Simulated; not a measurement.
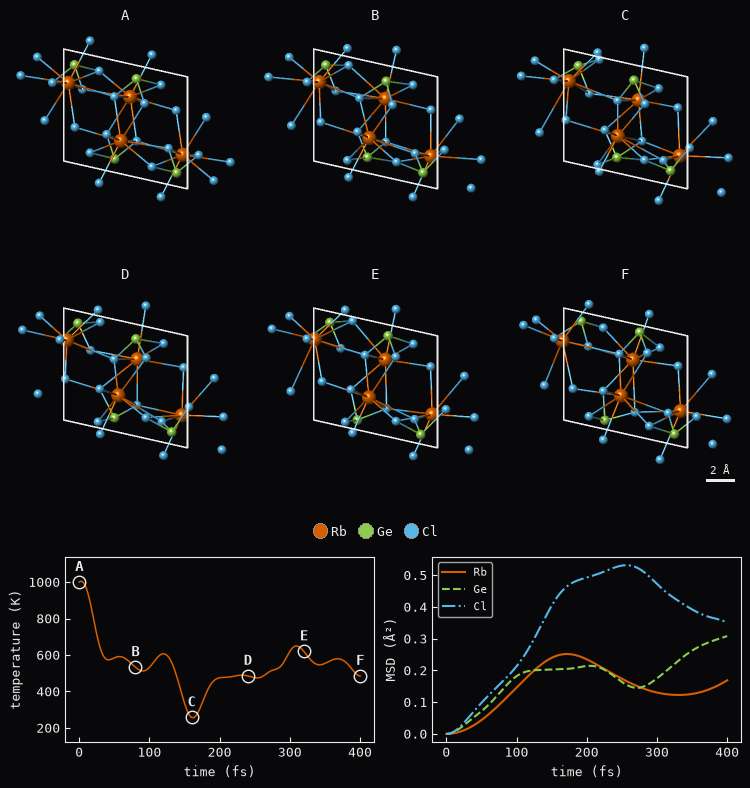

First-principles dynamics of a 20-atom cell of RbGeCl3 (set up in P2_1/m), 400 fs long. Frames (A at 0 fs, B at 80 fs, C at 160 fs, D at 240 fs, E at 320 fs, F at 400 fs) and the history of the run. The picture is a ball-and-stick view of the simulation cell, seen along the a axis. Bonds to atoms that aren't drawn are left out.

All numbers below come from DFT LDA, scalar-relativistic, plane waves, PAW. Settings: plane-wave cutoff 420 eV; k-point mesh 1 × 1 × 1; Fermi-Dirac smearing 0.05 eV; constant energy (NVE); velocities drawn for 1000 K; time step 2 fs.

Describe the run.

Answer. Over the second half the temperature averages 537 K (spread ±52 K). The potential energy is still drifting at the end, so the run hasn't reached equilibrium. The potential energy in the second half lies on average 57.5 meV per atom above the first frame. In the second half of the run the atoms are, in the root-mean-square, this far from where they began (common drift taken out): Cl 0.68 Å, Ge 0.46 Å, Rb 0.39 Å. Against the typical shortest distance between atoms in the first frame, about 2.4 Å these are large excursions, but over 400 fs one can't yet tell strong vibration from the start of diffusion. The total energy stays between 0 and 0.72 meV per atom of its start. A straight-line fit has a slope that amounts to +0.65 meV per atom over 400 fs (1.0 % of the mean kinetic energy), and the ripple about it is 0.2 % of the kinetic energy's fluctuation. With a drift under 2 % and a ripple under 7 %, the integration is accurate. The self-consistency threshold is loose, so the forces are noisy.

The run took 4.3 min on 1 thread of Arm Neoverse V2 (shared host), peak memory 0.54 GiB.
